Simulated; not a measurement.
## Si: geometry relaxation (part 1 of 2)

- system: Si (defect cell, 15 atoms in the cell)
- method: DFT PBEsol, scalar-relativistic, plane waves, PAW, no spin polarisation

The structure derives from a Materials Project entry. It belongs to a series of runs on one base structure; here: Si on a Si site beside a Si vacancy, charge +0, atoms relaxed.

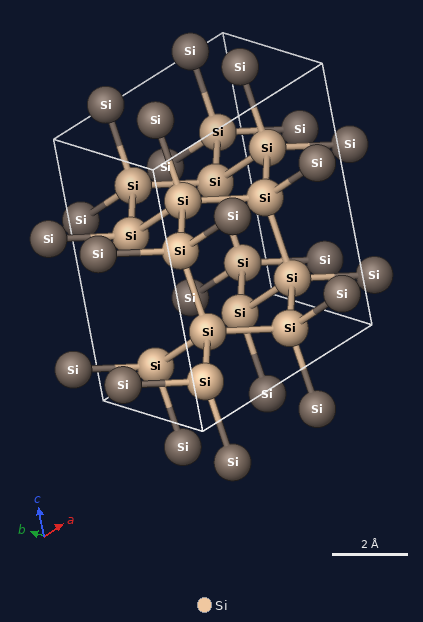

Fig. 1: The structure as given in the input (ball-and-stick view of the cell of the calculation, seen slightly off an axis; neighbours outside the cell are drawn fainter).

**Key numbers**

| quantity | value |
| --- | --- |
| outcome | converged |
| electrons treated | 60 |
| free energy | −9319.1800 eV |
| Fermi energy | 5.591 eV |
| gap on the k-point mesh | none (metallic) |
| final volume | 320.88 Å³ |
| largest force (length of the vector) at the end | 0.008 eV/Å |
| hardware | 4 threads of Arm Neoverse V2, 24 GiB of memory available, shared host |
| wall time | 4.7 s (CPU time 16 s) |
| peak memory | 0.56 GiB |

**Input**
```yaml
crystal:
  lattice:
    - [0.0, 5.4338342766, -5.4338342766]
    - [5.4338342766, 5.4338342766, 0.0]
    - [5.4338342766, 0.0, -5.4338342766]
  atoms:
    - { symbol: Si, position: [0.125, 0.125, 0.125] }
    - { symbol: Si, position: [0.125, 0.625, 0.125] }
    - { symbol: Si, position: [0.625, 0.125, 0.125] }
    - { symbol: Si, position: [0.625, 0.625, 0.125] }
    - { symbol: Si, position: [0.125, 0.125, 0.625] }
    - { symbol: Si, position: [0.125, 0.625, 0.625] }
    - { symbol: Si, position: [0.625, 0.125, 0.625] }
    - { symbol: Si, position: [0.625, 0.625, 0.625] }
    - { symbol: Si, position: [0.25, 0.25, 0.25] }
    - { symbol: Si, position: [0.75, 0.75, 0.25] }
    - { symbol: Si, position: [0.75, 0.25, 0.25] }
    - { symbol: Si, position: [0.25, 0.75, 0.75] }
    - { symbol: Si, position: [0.25, 0.25, 0.75] }
    - { symbol: Si, position: [0.75, 0.75, 0.75] }
    - { symbol: Si, position: [0.75, 0.25, 0.75] }
basis:
  ecutwfc: 420
  xc_grid: 2
kpoints:
  mp_grid: { grid: [3, 3, 3], shift: [0.0, 0.0, 0.0] }
hamiltonian:
  xc: pbesol
scf:
  occupations: { method: gaussian, width: 0.02 }
output:
  forces: true
  stress: false
  eigenvalues: true
  write_density: true
  write_potential: true
  elf: true
  volumetric_format: npy
relax:
  adjacent_minimum: "off"
  f_tol: 0.02
  max_steps: 60
```

Launch command:
```bash
dft run input.yaml --threads 4 --pin off --max-ram 10240MiB --backend cpu --events-out ev --progress --plain --runs-dir out
```

**Output**
```
Engine: dft, aarch64-unknown-linux-gnu
Pseudopotentials: kind: paw
Pseudopotential: Si, paw, valence charge 4, recommended cutoff 420 eV (normal), Si.paw
Functional definition: PBEsol
  exchange = pbesol_x
  correlation = pbesol_c
Crystal: 15 atoms, lattice volume = 320.885 Å³
Basis set: ecut = 420 eV, 6231 PW (Γ), exchange–correlation on 108×108×108 points (8 copies of the dense FFT grid, shifted against one another)
Bands: 45, of which v1, the nominal top of the filled ones, is band 30 counted from 1 (29 counted from 0)
Symmetry: 24 space group operations
Space group: F-43m (ITA 216), of the structure as read, at distance tolerance 6.8e-5 Å
k-points: 4 of 27 (time reversal used)
Non-local potential: Si, projectors of the file, l = 0: 2, l = 1: 2, l = 2: 2
PAW form: soft (Blöchl's): semilocal exchange-correlation on the pseudo side does not see the compensation charge
PAW frozen core: Si, regenerated for the run's functional, and the local potential with it (the file was generated under x = pbe(κ = 0.804, μ = 0.2195149727645171), c = pbe(β = 0.06672455060314922))
PAW one-centre angular grid: Si, 110 points (default); XC on 64 Gauss nodes
Initial density: superposition of atomic densities (neutral atoms: chi_scale 0, normalization atom), corrected by the library's trained network
Initial wavefunctions: pseudopotential atomic-orbital guess
Functional: x = pbesol(κ = 0.804, μ = 0.12345679012345678), c = pbesol(β = 0.046)
SCF iter   1: F=—  HF=-9319.182052 eV  |F-HF|=—  |Δ(HF+E_count)|=         —  Δρ=2.96e-3  dr2=6.67e-2  ethr=1.77e-3  ⟨swp⟩=7.0  Hψ=883  notcnv=0  defer=10
preconditioner: auto → Resta (q_TF=auto, 2.063 Å⁻¹)  ε∞=5.6  [insulator: Δε(μ)=0.349 eV  Ē_g=7.525 eV  σ=0.020 eV  W_gap=0.92  n_scr=58 (ndim 8)  ℏωp=16.1 eV  f_vac=0.000  D(μ)=9.64/eV (n_scr^D=64)  ε∞_Penn≈5.6]
SCF iter   2: F=—  HF=-9319.170604 eV  |F-HF|=—  |Δ(HF+E_count)|=   1.14e-2  Δρ=1.65e-3  dr2=2.18e-2  ethr=1.11e-4  ⟨swp⟩=1.5  Hψ=220  notcnv=0  defer=19
SCF iter   3: F=—  HF=-9319.165424 eV  |F-HF|=—  |Δ(HF+E_count)|=   5.18e-3  Δρ=3.09e-4  dr2=4.62e-4  ethr=3.64e-5  ⟨swp⟩=3.0  Hψ=275  notcnv=0  defer=36
SCF iter   4: F=—  HF=-9319.165448 eV  |F-HF|=—  |Δ(HF+E_count)|=   2.36e-5  Δρ=7.71e-5  dr2=3.95e-5  ethr=7.70e-7  ⟨swp⟩=3.0  Hψ=263  notcnv=0  defer=36
iter 5 did not close the SCF: its close was put off for the readings that it lacked (scf_convergence_deferred on its scf_iter line)
SCF iter   5: F=-9319.165457 eV  HF=-9319.165457 eV  |F-HF|=2.90e-7  |Δ(HF+E_count)|=   8.82e-6  Δρ=1.71e-5  dr2=1.21e-6  ethr=6.58e-8  ⟨swp⟩=2.2  Hψ=225  notcnv=0  defer=36
SCF iter   6: F=-9319.165457 eV  HF=-9319.165457 eV  |F-HF|=1.80e-9  |Δ(HF+E_count)|=   6.28e-7  Δρ=3.37e-6  dr2=6.42e-8  ethr=2.02e-9  ⟨swp⟩=15.2  Hψ=1488  notcnv=0
SCF 1 converged in 6 iterations: F = -9319.165457 eV  dr2 = 6.42e-8
  greatest PAW one-centre occupation: 0.665 electrons in one spin orbital (limit 2), on the Si atom at site 1 (counted from 0), in its partial waves of l = 0
relax step   1: F+E_penalty+E_count = -9319.16545717 eV  Δ(F+E_penalty+E_count) = +0.000e0 eV  max|allowed force component| = 1.071e-1 eV/Å  Δτ_max = 0.0000 Å  (6 SCF iters, dr2 threshold 1.00e-5 eV, accepted)
Initial density: handed on by an earlier stage of this run
Initial wavefunctions: those handed on with the density
iter 1 solved again at ethr=7.38e-6 eV; its pass at ethr=3.10e-3 eV (dr2=4.43e-3 eV) is discarded
SCF iter   1: F=—  HF=-9319.180345 eV  |F-HF|=—  |Δ(HF+E_count)|=         —  Δρ=8.85e-4  dr2=5.62e-3  ethr=7.38e-6  ⟨swp⟩=3.0  Hψ=611  notcnv=0  defer=38
preconditioner: auto → Resta (q_TF=auto, 2.063 Å⁻¹)  ε∞=5.6  [insulator: Δε(μ)=0.354 eV  Ē_g=7.521 eV  σ=0.020 eV  W_gap=0.92  n_scr=58 (ndim 8)  ℏωp=16.1 eV  f_vac=0.000  D(μ)=9.64/eV (n_scr^D=64)  ε∞_Penn≈5.6]
SCF iter   2: F=—  HF=-9319.179191 eV  |F-HF|=—  |Δ(HF+E_count)|=   1.15e-3  Δρ=4.54e-4  dr2=1.10e-3  ethr=7.38e-6  ⟨swp⟩=2.2  Hψ=215  notcnv=0  defer=38
SCF iter   3: F=—  HF=-9319.178896 eV  |F-HF|=—  |Δ(HF+E_count)|=   2.95e-4  Δρ=9.48e-5  dr2=5.56e-5  ethr=1.84e-6  ⟨swp⟩=2.0  Hψ=214  notcnv=0  defer=38
SCF iter   4: F=—  HF=-9319.178824 eV  |F-HF|=—  |Δ(HF+E_count)|=   7.17e-5  Δρ=1.98e-5  dr2=2.34e-6  ethr=9.27e-8  ⟨swp⟩=2.2  Hψ=231  notcnv=0  defer=38
SCF iter   5: F=-9319.178824 eV  HF=-9319.178824 eV  |F-HF|=1.25e-8  |Δ(HF+E_count)|=   1.66e-7  Δρ=4.54e-6  dr2=1.26e-7  ethr=1.20e-9  ⟨swp⟩=16.5  Hψ=1471  notcnv=0
SCF 2 converged in 5 iterations: F = -9319.178824 eV  dr2 = 1.26e-7
  greatest PAW one-centre occupation: 0.666 electrons in one spin orbital (limit 2), on the Si atom at site 3 (counted from 0), in its partial waves of l = 0
relax step   2: F+E_penalty+E_count = -9319.17882434 eV  Δ(F+E_penalty+E_count) = -1.337e-2 eV  max|allowed force component| = 4.215e-2 eV/Å  Δτ_max = 0.0297 Å  (5 SCF iters, dr2 threshold 7.17e-7 eV, accepted)
SCF iter   1: F=—  HF=-9319.180300 eV  |F-HF|=—  |Δ(HF+E_count)|=         —  Δρ=3.82e-4  dr2=1.26e-3  ethr=1.02e-5  ⟨swp⟩=3.0  Hψ=438  notcnv=0  defer=38
preconditioner: auto → Resta (q_TF=auto, 2.063 Å⁻¹)  ε∞=5.6  [insulator: Δε(μ)=0.354 eV  Ē_g=7.516 eV  σ=0.020 eV  W_gap=0.92  n_scr=58 (ndim 8)  ℏωp=16.1 eV  f_vac=0.000  D(μ)=9.64/eV (n_scr^D=64)  ε∞_Penn≈5.6]
SCF iter   2: F=—  HF=-9319.180046 eV  |F-HF|=—  |Δ(HF+E_count)|=   2.54e-4  Δρ=1.64e-4  dr2=1.38e-4  ethr=2.10e-6  ⟨swp⟩=1.8  Hψ=245  notcnv=0  defer=38
SCF iter   3: F=—  HF=-9319.180016 eV  |F-HF|=—  |Δ(HF+E_count)|=   2.97e-5  Δρ=4.24e-5  dr2=6.99e-6  ethr=2.31e-7  ⟨swp⟩=2.0  Hψ=226  notcnv=0  defer=38
SCF iter   4: F=—  HF=-9319.179964 eV  |F-HF|=—  |Δ(HF+E_count)|=   5.25e-5  Δρ=5.03e-6  dr2=1.42e-7  ethr=1.17e-8  ⟨swp⟩=2.0  Hψ=221  notcnv=0  defer=38
SCF iter   5: F=-9319.179964 eV  HF=-9319.179964 eV  |F-HF|=3.14e-9  |Δ(HF+E_count)|=   2.45e-8  Δρ=1.77e-6  dr2=1.39e-8  ethr=1.67e-10  ⟨swp⟩=14.8  Hψ=1311  notcnv=0
SCF 3 converged in 5 iterations: F = -9319.179964 eV  dr2 = 1.39e-8
relax step   3: F+E_penalty+E_count = -9319.17996389 eV  Δ(F+E_penalty+E_count) = -1.140e-3 eV  max|allowed force component| = 8.016e-3 eV/Å  Δτ_max = 0.0091 Å  (5 SCF iters, accepted)
```

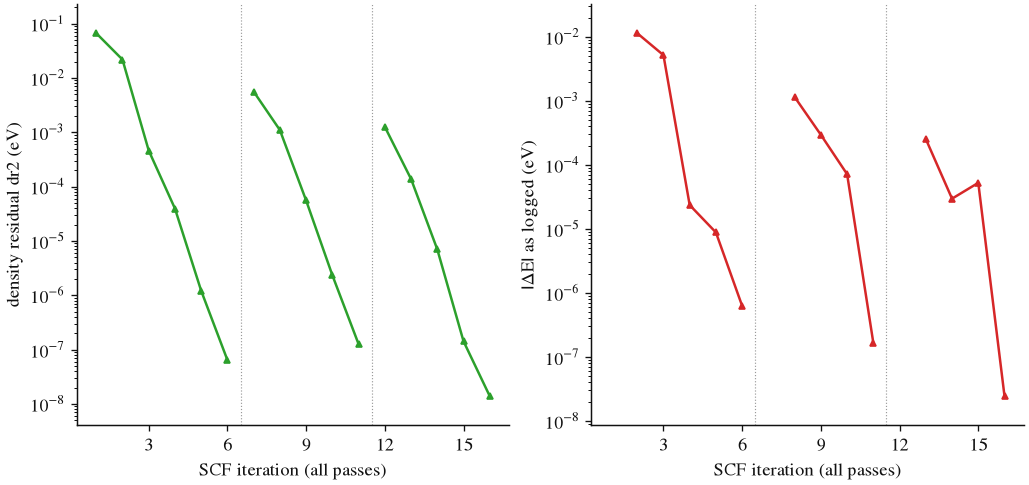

Fig. 2: Convergence of the self-consistent field: density residual dr2 and size of the energy change against the SCF iteration. The dotted lines part the SCF passes of the relaxation: geometry steps, rejected trials and re-solves on a re-selected basis. The passes take 6, 5 and 5 iterations.

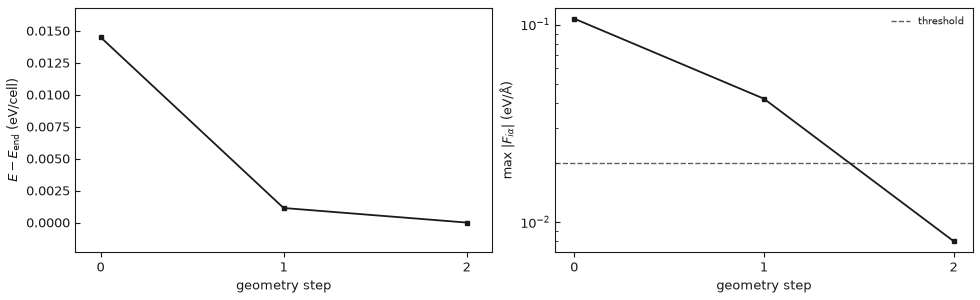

Fig. 3: Progress of the relaxation, step by step (the first geometry is step 0 here and step 1 in the log).

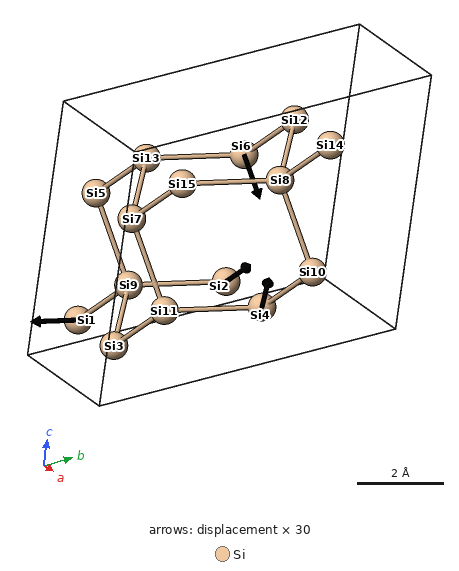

Fig. 4: The starting structure with the displacements as black arrows, magnified 30 times (ball-and-stick view of the cell of the calculation, seen slightly off an axis). The energy falls by 14.5 meV per cell of the calculation in 2 geometry steps. Largest force component: 0.11 eV/Å at the start, 0.008 eV/Å at the end. The largest moves, 0.039 Å, are those of Si1, Si2, Si4 and Si6. The lattice vectors keep their values. Among the contacts that change: Si1–Si11 2.353 → 2.367 Å. (Atoms are counted from 1 in the order of the input.)

```
SCF converged after 5 iterations
Free energy (F): -9319.179964 eV
Harris-Foulkes:  -9319.179964 eV  (|F-HF|=3.14e-9)
Internal energy: -9319.178037 eV  (E = F + TS)
E sigma→0 (E₀):  -9319.179000 eV
Entropy (-TS):   -0.001927 eV (-0.128 meV/atom)
Fermi energy:    5.591041 eV
--- Per-component energies (eV) ---
  E_band       = 33.303532
  E_kinetic    = 592.252757
  E_local      = -485.763210  (includes V_loc(G=0)·N_el)
  E_nonlocal   = 389.498339
  E_hartree    = 133.624536
  E_xc         = -814.350110
  E_vxc        = -694.648252  (∫ρ·V_xc dr)
  E_paw        = -7482.320389  (= ΣΔE_a)
  E_vpaw       = -35.285167  (= ΣTr[D̂ρ^β])
  E_aug_tail   = 0.000093  (compensation charges beyond the density's cutoff)
  E_ewald      = -1652.593463
  E_core_change = 0.473410  (= ΣΔE_core)
  E_smearing   = -0.001927  (= −TS)
  E_closure    = -0.000000  (closes the sum)
  Σ components = -9319.179964   (vs F -9319.179964, Δ=0.00e0)
--- Forces (eV/Å), atoms counted from 1 ---
  atom   1  Si     0.00042400     0.00042400     0.00042400
  atom   2  Si    -0.00042400    -0.00042400     0.00042400
  atom   3  Si    -0.00276844     0.00276844     0.00276844
  atom   4  Si    -0.00042400     0.00042400    -0.00042400
  atom   5  Si     0.00276844    -0.00276844     0.00276844
  atom   6  Si     0.00042400    -0.00042400    -0.00042400
  atom   7  Si     0.00276844     0.00276844    -0.00276844
  atom   8  Si    -0.00276844    -0.00276844    -0.00276844
  atom   9  Si    -0.00000000    -0.00000000     0.00801560
  atom  10  Si    -0.00801560    -0.00000000    -0.00000000
  atom  11  Si    -0.00000000     0.00801560     0.00000000
  atom  12  Si    -0.00000000    -0.00801560    -0.00000000
  atom  13  Si     0.00801560    -0.00000000     0.00000000
  atom  14  Si    -0.00000000    -0.00000000    -0.00801560
  atom  15  Si    -0.00000000     0.00000000    -0.00000000
  max |Σ_I F_I| component: 2.81e-16 eV/Å
--- Band table (eV) ---
```
